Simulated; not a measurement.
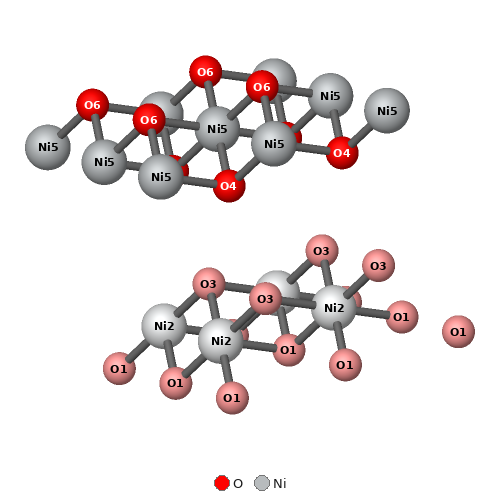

The system is a bilayer of two NiO₂ sheets (1T type) (6 atoms in the cell); the picture shows the structure at the first grid point; the lower layer is drawn fainter. The upper layer of a bilayer is slid over the lower one; relaxed at each slide: the heights of all atoms; the origin of the map has O4 above O3. Places are given modulo a cell vector. The map is drawn in real space over the plane of the slide. The grid has 6 × 6 points; 10 points were computed and 26 follow by symmetry. All energies are given in mJ/m² relative to the lowest grid point. These are results of an electronic-structure code, DFT PBE+D3(BJ), scalar-relativistic, plane waves, PAW, not measurements. Settings: cutoff 420 eV, k-mesh 12×12×1, gaussian smearing 0.05 eV, no spin polarisation.

Its coordinates:

```
CELL_PARAMETERS angstrom
2.81117 0.00000 0.00000
-1.40558 2.43454 0.00000
0.00000 0.00000 21.28237
ATOMIC_POSITIONS crystal
O 0.99663 0.99325 0.21144
Ni 0.32996 0.65992 0.25587
O 0.66330 0.32659 0.30023
O 0.66330 0.32659 0.43842
Ni 0.99663 0.99326 0.48278
O 0.32997 0.65994 0.52721
```

Range: slide of the upper layer along the first cell vector from 0.000 to 0.833; slide of the upper layer along the second cell vector from 0.000 to 0.833.

### What landscape does the calculation give?

The lowest grid point is at (2/6, 4/6) of the cell vectors. A higher local minimum lies near (4/6, 2/6) of the cell vectors (3.0 mJ/m² above the lowest at that grid point). The highest grid point, (0/6, 0/6) of the cell vectors, lies 65.3 mJ/m² above the lowest. On the interpolated surface the easiest way out of the lowest well to the well at (4/6, 2/6) of the cell vectors passes a barrier of about 13 mJ/m². Facing atoms of the upper layer at the lowest point: O above O of a deeper plane, the Ni behind them above Ni; at the highest: O above O, the Ni behind them above O. The relaxed distance between the facing planes is 2.58 Å at the lowest and 2.94 Å at the highest point.

| second ↓, first → | 0/6 | 1/6 | 2/6 | 3/6 | 4/6 | 5/6 |
| --- | --- | --- | --- | --- | --- | --- |
| 5/6 | 56.7 | 39.5 | 12.9 | 12.9 | 39.5 | 56.7 |
| 4/6 | 32.0 | 12.9 | 0.0 | 12.9 | 32.0 | 39.4 |
| 3/6 | 13.3 | 12.9 | 12.9 | 13.3 | 14.0 | 14.0 |
| 2/6 | 32.0 | 39.5 | 32.0 | 14.0 | 3.0 | 14.0 |
| 1/6 | 56.7 | 56.7 | 39.4 | 14.0 | 14.0 | 39.4 |
| 0/6 | 65.3 | 56.7 | 32.0 | 13.3 | 32.0 | 56.7 |

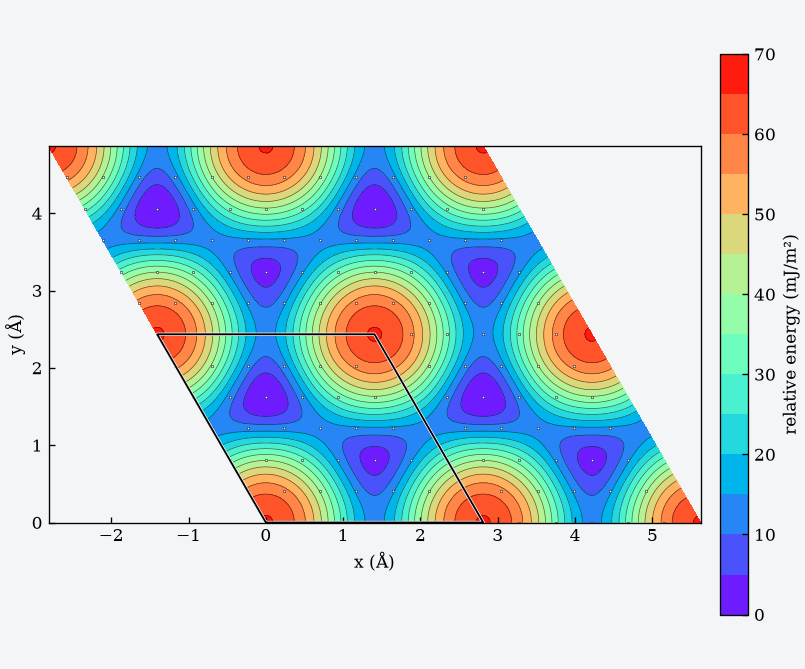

Drawn: filled contours, dots at the grid points, the outline of one cell of the 2 × 2 shown. Between grid points the surface is interpolated.

Each point was launched as `dft run input.yaml --threads 1 --pin off --max-ram 3072MiB --backend cpu --events-out ev --progress --plain --runs-dir out`. The whole map (10 points run) took 50 min on 1 thread of Arm Neoverse N1, on a shared host.
